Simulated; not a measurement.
**Na$_{3}$BrO: density, localisation and related maps**

```xyz
5
Lattice="4.5358 0.0000 0.0000 0.0000 4.5358 0.0000 0.0000 0.0000 4.5358" Properties=species:S:1:pos:R:3 pbc="T T T"
Na    0.0000    2.2679    2.2679
Na    2.2679    0.0000    2.2679
Na    2.2679    2.2679    0.0000
Br    0.0000    0.0000    0.0000
O     2.2679    2.2679    2.2679
```

Space group Pm-3m; a structure from a database of computed crystals, not necessarily the ambient phase; started from the database structure prototype, which need not be the ambient phase.

Method: DFT, HSE06, plane waves, PAW.

In a PAW calculation such maps are meaningful between the atoms, not at the nuclei.

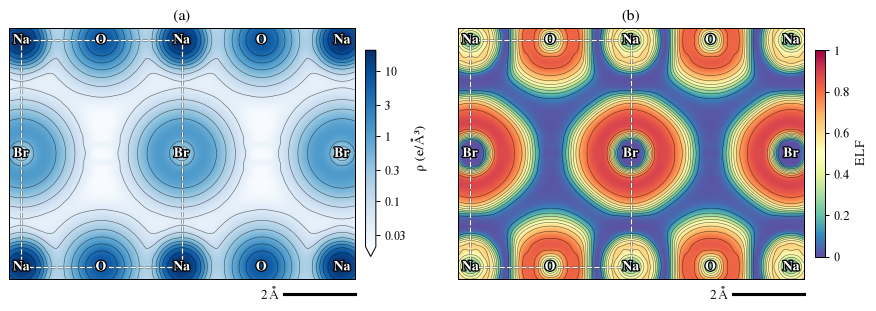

Figure 1. (a) valence charge density (pseudo); (b) electron localisation function on the (101) plane of the conventional cell.

Read the bonding off the picture.

Answer.
- Atoms in the plane: Na, Br and O.
- Na–O (2.27 Å): ρ at the midpoint is about 0.22 e/Å³; the ELF peaks at about 0.80 in the valence shell of O, 0.7 Å from its nucleus, and is about 0.20 at the midpoint; a closed-shell, largely ionic contact.
- Na–Br (3.21 Å): ρ is about 0.09 e/Å³ halfway, with its minimum of 0.04 e/Å³ about 1.2 Å from Na; the ELF is about 0.40 at the midpoint: a closed-shell, largely ionic contact.
- Between the atoms the lowest density in this plane is 0.007 e/Å³.
- The features right at Na lie inside the PAW spheres, where the map follows smoothed inner orbitals and isn't to be read closely.

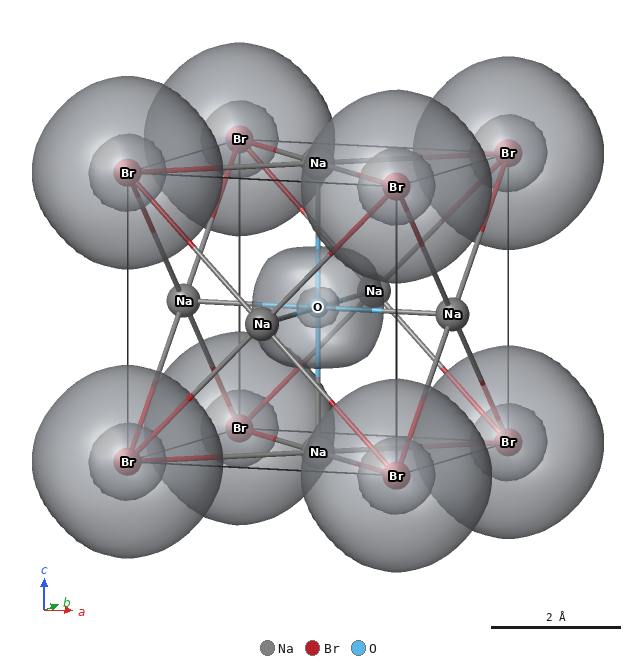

Figure 2. Isosurface of the ELF at 0.65 (grey), seen slightly off an axis. Only the valence region is drawn (cores and ρ < 0.01 e/Å³ removed). Sticks mark near contacts.

Identify the bonds, lone pairs and shells in this picture.

Answer. At this value the surface marks out one region wrapped around Br (its valence shell) and one region wrapped around O (its valence shell), counted in one cell of 5 atoms. Regions shared between cells count once.

Does the calculation give a band gap?

Answer. It is gapped, with a Kohn–Sham gap of 3.4 eV on the k-point mesh (the band edges may lie off the mesh, which would make the gap smaller).

Cost: the HSE06 single point behind this (5 atoms in its input) took 17 s (wall time) on 4 threads of Intel Xeon Platinum 8259CL (Skylake/Cascade Lake), with a peak memory of 1.3 GiB. Command: `dft run input.yaml --threads 4 --pin off --max-ram 4608MiB --backend cpu --events-out ev --progress --plain --runs-dir out`. The host was shared, so the time is rough. The program was a development build.
